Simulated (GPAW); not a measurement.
The GPAW input:

```python
import numpy as np
from ase import Atoms
from ase.dft.bandgap import bandgap
from ase.io import write
from ase.units import GPa
from ase.parallel import parprint
from gpaw import GPAW, PW
from gpaw.spinorbit import soc_eigenstates

atoms = Atoms(['S', 'S', 'S', 'S', 'W', 'W'],
              cell=[[3.1799999983, 0.0, 0.0],
                    [-1.5899999991, 2.7539607825, 0.0],
                    [0.0, 0.0, 22.45]],
              scaled_positions=[[0.66666667, 0.33333333, 0.29120267],
                                [0.66666667, 0.33333333, 0.43040089],
                                [0.3333333367, 0.6666666633, 0.56959911],
                                [0.3333333367, 0.6666666633, 0.70879733],
                                [0.3333333367, 0.6666666633, 0.36080178],
                                [0.66666667, 0.33333333, 0.63919822]],
              pbc=True)

calc = GPAW(mode=PW(600),
            xc='LDA',
            kpts={'size': (9, 9, 1), 'gamma': True},
            occupations={'name': 'fermi-dirac', 'width': 0.05},
            nbands=46,
            convergence={'density': 1e-05, 'energy': 1e-05},
            maxiter=150,
            txt='gpaw.txt')
atoms.calc = calc
energy = atoms.get_potential_energy()
forces = atoms.get_forces()
stress = atoms.get_stress()
calc.write('gs.gpw')
write('result.traj', atoms)
parprint(f'Energy: {energy:.6f} eV')
parprint('Forces (eV/A):')
parprint(forces.round(4))
parprint('Stress (GPa):', (stress / GPa).round(3))
parprint('Fermi level:', round(calc.get_fermi_level(), 4), 'eV')
parprint(f'Gap: {bandgap(calc)[0]:.4f} eV, direct: {bandgap(calc, direct=True)[0]:.4f} eV')

path = atoms.cell.bandpath('GMKGALHA,LM,KH', npoints=61, eps=1e-4)
bs_calc = calc.fixed_density(kpts=path, symmetry='off', nbands=78,
                             convergence={'bands': 'CBM+6.0', 'eigenstates': 1e-6}, txt='bands.txt')
bs = bs_calc.band_structure()
bs.write('bs.json')
parprint(f'Gap on the path: {bandgap(bs_calc)[0]:.4f} eV')

soc = soc_eigenstates(bs_calc, theta=90, phi=0)
np.savetxt('soc_bands.dat', soc.eigenvalues(), fmt='%.4f')
mesh = soc_eigenstates('gs.gpw', theta=90, phi=0)
np.savetxt('soc_mesh.dat', mesh.eigenvalues(), fmt='%.4f')
parprint('Fermi level with spin-orbit coupling:', round(mesh.fermi_level, 4), 'eV')
```

System: a slab of WS2, 6 atoms in the cell.

GPAW 26.7.0; LDA, the program's PAW data sets (release 1.2.1) made for this functional, spin-orbit coupling, no magnetisation, 9×9×1 k mesh, 600 eV cutoff, Fermi-Dirac smearing of 0.05 eV.

What does the calculation give for the electronic structure? The path is Γ–M–K–Γ.

The bands leave a gap. The gap along this path is 1.28 eV and indirect, from the valence-band top at Γ to the conduction-band bottom at K; the smallest direct gap is 1.51 eV, at K. The top valence band spans 1.5 eV and the lowest conduction band 1.1 eV. The direct gaps are 1.51 eV at K, 2.36 eV at Γ and 3.45 eV at M.

Spin-orbit coupling was added after a scalar SCF, so levels and gaps hold it while energy, forces, pressure and moments don't. This program's spin-orbit splittings come out too wide for heavy elements. The spacing between the layers, which shifts such gaps, was taken as given. LDA, GGA and most meta-GGA functionals understate gaps. The cell was derived from a database entry in an earlier step, so it needn't be the measured one.

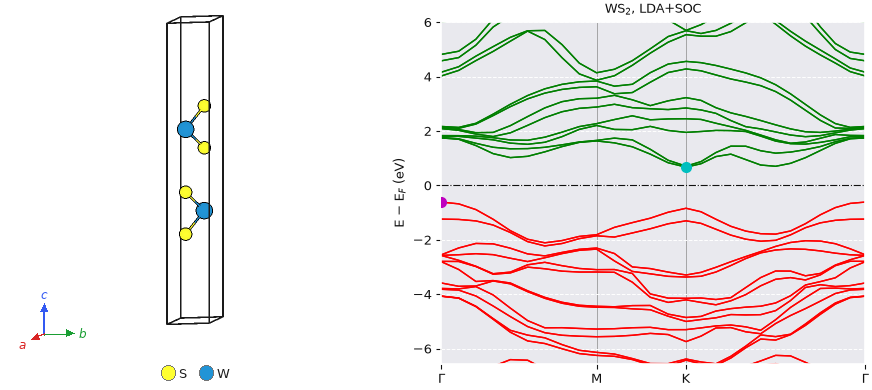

Band structure, beside the structure. Energies are counted from the Fermi level.

Run time: the LDA band structure behind this (6 atoms in its input) took 1.8 min on 4 MPI ranks of Intel Xeon Platinum 8375C (Ice Lake). The host was shared with other jobs.
